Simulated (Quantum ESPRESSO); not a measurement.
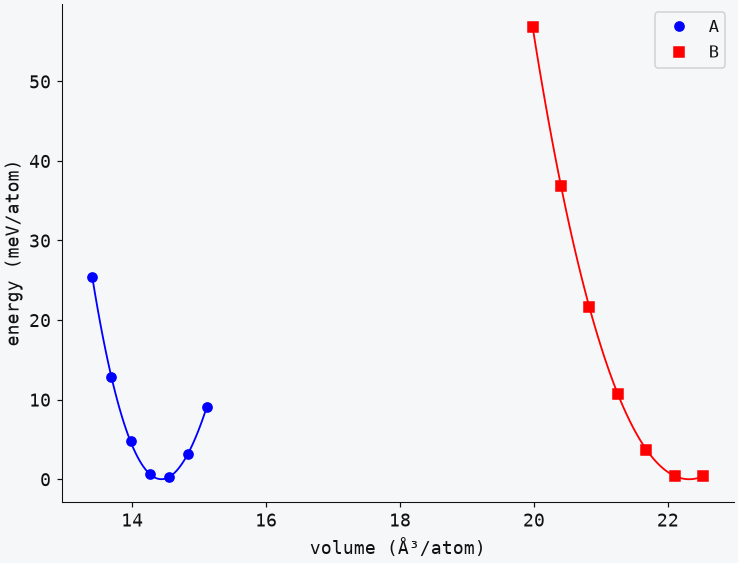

The figure compares two calculations of the energy against volume, each curve from its own zero. The first is for BeTe, space group F-43m (No. 216).

The cell holds 2 atoms.

How it was computed, with Quantum ESPRESSO 7.5: plane-wave DFT, no spin polarisation; energies at scaled volumes of the given cell, shape and fractions fixed, counted from the fit's minimum, third-order Birch-Murnaghan fit. Level: r2SCAN.

k mesh 6×6×6; occupations Fermi–Dirac; smearing width 0.05 eV; potentials SG15 PBE 1.2; wave cutoff 952.4 eV; density cutoff 3810 eV.

In the second, Te is replaced by S on all its sites, which gives BeS in the same structure. The second calculation uses k mesh 7×7×7.

Which of A and B is the second calculation, and what did the change do?

A. The equilibrium volume falls from 22.32 to 14.44 Å³/atom (−35 %) and the bulk modulus rises from 62.5 to 98.2 GPa (+57 %).

For both, limits of the calculation: potentials made for another functional.

V0 and the bulk modulus come from third-order Birch–Murnaghan fits.

Run times: of two timed runs behind this (r2SCAN equation of state; inputs of 2 atoms), the shorter took 3 min of wall time and the longer 12 min, on 4 MPI ranks of Arm Neoverse V1 or Intel Xeon Platinum 8488C (Sapphire Rapids). Launch command: `OMP_NUM_THREADS=1 mpirun -n 4 pw.x -nk 4 -in pw.in > pw.out`. The hosts were shared with other jobs, which can slow a run.
